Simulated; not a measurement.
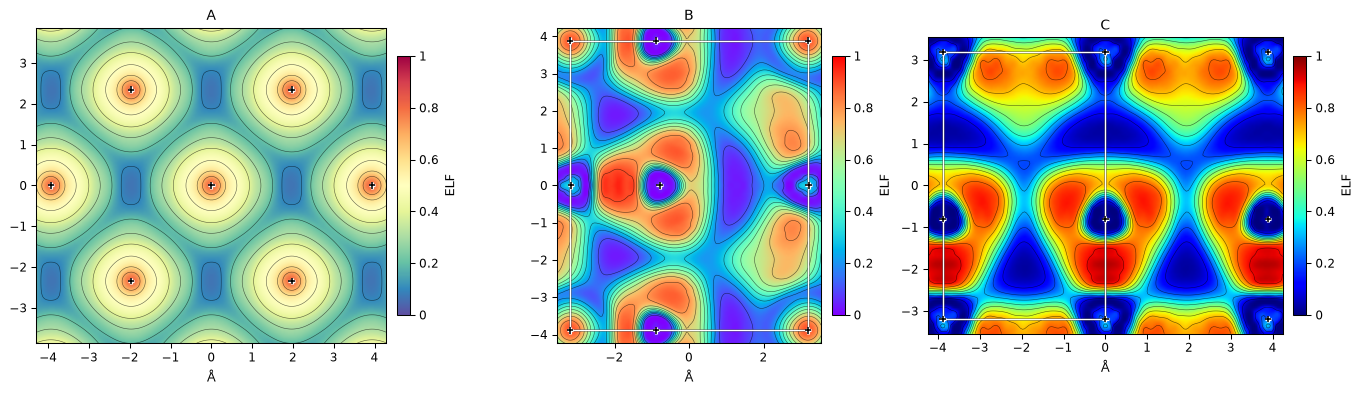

The electron localisation function of 3 systems, each on a plane through atoms (crosses mark nuclei in the plane).

These are results of an electronic-structure code, DFT PBE, scalar-relativistic, plane waves, PAW, not measurements.

System 1: AlP, the (100) plane of the conventional cell. Space group P6₃mc; a structure from a database of computed crystals, not necessarily the ambient phase.

```yaml
crystal:
  lattice:
    - [3.88768, 0.00000, 0.00000]
    - [-1.94384, 3.36683, 0.00000]
    - [0.00000, 0.00000, 6.38072]
  atoms:
    - { symbol: Al, position: [0.33333, 0.66667, 0.00004] }
    - { symbol: Al, position: [0.66667, 0.33333, 0.50004] }
    - { symbol: P, position: [0.33333, 0.66667, 0.37496] }
    - { symbol: P, position: [0.66667, 0.33333, 0.87496] }
```

System 2: Al7FeP8 (cell charge +1, with a compensating background) (cell with a defect), the (011̄) plane of the calculation cell. Spin-polarised.

System 3: Hg, the (101) plane of the conventional cell. Space group R-3m; changed on purpose from its base cell (volume × 0.94, shape and atoms relaxed).

### Match each panel to its system.

Panel A is system 3, Hg: the plane holds Hg. Hg–Hg (3.06 Å): the ELF is about 0.20 at the midpoint (no shared electron pair shows on this line). Panel B is system 2, Al7FeP8: the plane holds Fe, Al and P. Fe–P (2.30 Å): the ELF peaks at about 0.90 in the valence shell of P, 0.7 Å from its nucleus, and is about 0.60 at the midpoint. Panel C is system 1, AlP: the plane holds Al and P. Al–P (2.39 Å): the ELF peaks at about 0.95 between the atoms: a shared electron pair.

Wall time of the runs: PBE cell relaxation (4 atoms), 10 s on 2 threads; PBE fixed-volume relaxation, 14 s on one thread; PBE relaxation (16 atoms), 27 s on 4 threads. They ran on Arm Neoverse V1. Launch command of the longest: `dft run input.yaml --threads 4 --pin off --max-ram 8192MiB --backend cpu --events-out ev --progress --plain --runs-dir out`. Each time covers all that its run computed. The hosts were shared, so the times are rough. The program was a development build.
